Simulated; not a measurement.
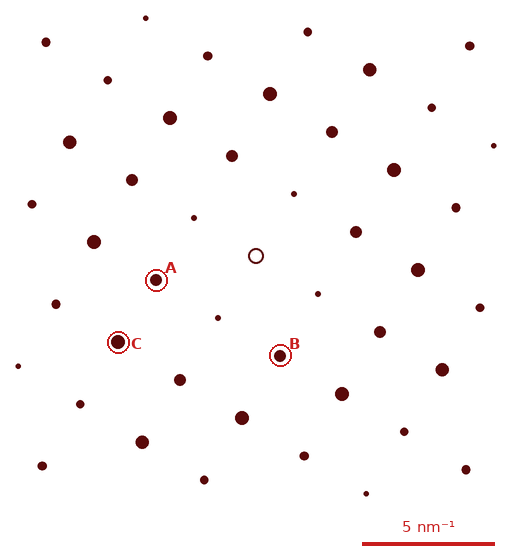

Simulated selected-area electron diffraction pattern (100 kV, kinematic approximation, thin crystal, B = 0.5 Å² for all atoms). The zone axis points towards the electron source and the pattern is seen from the source side.

Fe2B, space group I4/mcm (No. 140), a = 5.099 Å, c = 4.240 Å. Structure: the input geometry of an electronic-structure calculation (not necessarily at equilibrium).

Spot A is indexed -2 0 0 and spot B 0 -2 0.

**Give hkl for C.**

C = (3/2)A + (1/2)B = -3 -1 0 (d = 1.612 Å).

**Find the zone axis.**

The cross product of A and B is parallel to [001]; every spot obeys hu + kv + lw = 0.

The calculation behind this (6 atoms in its input) was stopped at its time limit after 15 min of wall time on 2 threads (processor not recorded). The program was a development build.
